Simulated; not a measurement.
The coordinates of a crystal:

```yaml
crystal:
  lattice:
    - [3.31500, 0.00000, 0.00000]
    - [0.00000, 3.31500, 0.00000]
    - [0.00000, 0.00000, 3.31500]
  atoms:
    - { symbol: Mn, position: [0.50000, 0.50000, 0.50000] }
    - { symbol: Hg, position: [0.00000, 0.00000, 0.00000] }
```

Work out the structure from the coordinates.

Answer. The compound is MnHg. Space group Pm-3m (No. 221), lattice primitive cubic. It belongs to the family called caesium chloride (CsCl, B2) type. Content of the cell: 1 Mn, 1 Hg (Z = 1). The Mn atoms are each bonded to eight Hg in a cubic arrangement at 2.87 Å. Hg bonds to eight Mn in a cubic arrangement at 2.87 Å. The bonds build a three-dimensional framework.

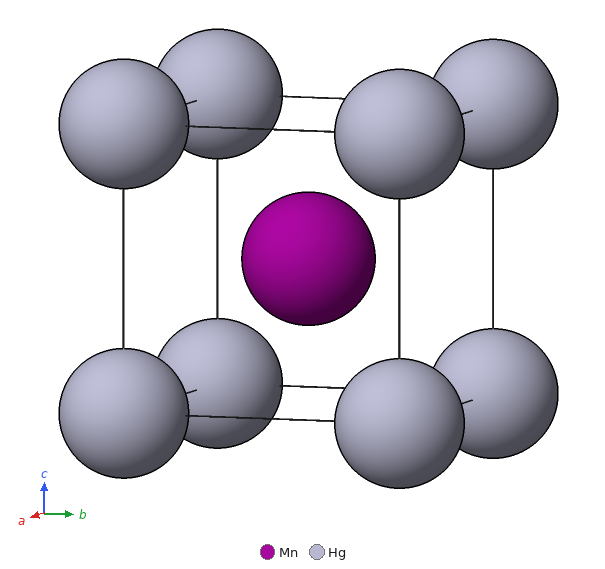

Spheres-only model, viewed slightly off an axis. The frame is the conventional unit cell; atoms at its boundary are shown with their periodic copies.

The initial geometry was a structure as deposited in the Crystallography Open Database. Earlier steps of the study may have refined or changed the cell and positions. It went into a calculation with the program.

At this level of theory the cell isn't at rest (stretched, at -5 GPa), so its distances can differ from those at equilibrium, the more so the softer the solid.

A run of the PBEsol single point behind this (2 atoms in its input) took 17 s on one thread of Arm Neoverse V1, with a peak memory of 0.43 GiB. Command: `dft run input.yaml --threads 1 --pin off --max-ram 2560MiB --backend cpu --events-out ev --progress --plain --runs-dir out`. The host was shared with other jobs. The program was a development build.
